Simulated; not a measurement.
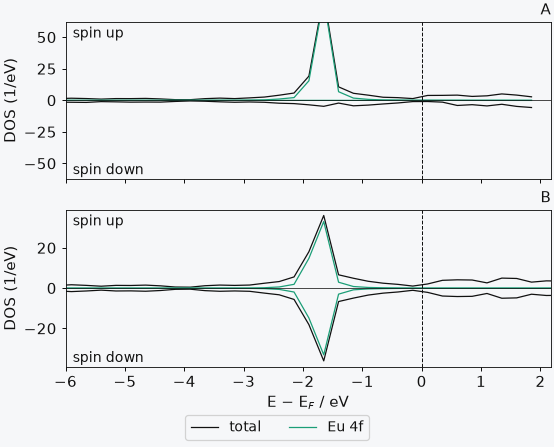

Spin-resolved densities of states of EuGa₂, space group Imma, 12 atoms in the cell, a database entry, rescaled, in two magnetic states on the same cell (spin down negative; each from its own Fermi level). DFT with PBE, PAW plane waves, Ueff = 4.79 eV on Eu f, spin-polarised, 6×3×6 k mesh, 420 eV cutoff, Gaussian smearing of 0.15 eV.

### Which panel is which state: antiferromagnetic and ferromagnetic?

A is ferromagnetic (net moment 28.3 μB, local moments 28.8 μB in all, metal); B is antiferromagnetic (net moment 0.0 μB, local moments 28.8 μB in all, metal). Unequal spin channels mark a net moment; equal ones mean that moments cancel or are absent.

### Which of these states is lowest in energy?

The two lowest lie within 1 meV an atom, the ferromagnetic one lower, which is too close to call at this level.

Spin-orbit coupling is left out, which matters for Eu.

Run times: of two timed runs behind this (inputs of 12 atoms), the shorter took 4.1 min of wall time and the longer 7.2 min, on 2 threads (processor not recorded). The program was a development build.
